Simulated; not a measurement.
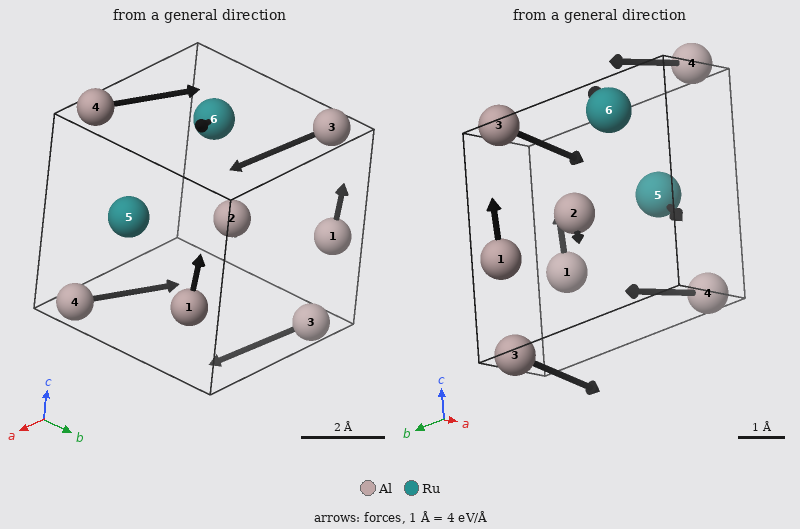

Spheres-only model, viewed from two general directions. The wireframe shows the cell (the run's own, in a reduced setting). The arrows are the computed forces on the atoms.

System: Al2Ru. Calculation details: DFT PBE, scalar-relativistic, plane waves, PAW; a 420 eV plane-wave basis, k-points about 0.17 Å⁻¹ apart, Gaussian smearing of 0.03 eV, no spin polarisation.

Are the atoms in equilibrium?

No. The atoms still feel forces of up to about 9.1 eV/Å, far above a usual threshold of 0.01 to 0.03 eV/Å.

It derives from a structure listed in the Materials Project. The cell was then strained or its atoms displaced on purpose. The program was used for an electronic-structure calculation on it.

Cost: the PBE single point behind this (6 atoms in its input) took 60 s on 2 threads of Intel Xeon at 2.7 GHz, with a peak memory of 1.1 GiB. The host was shared, so the time is rough. The program was a development build.
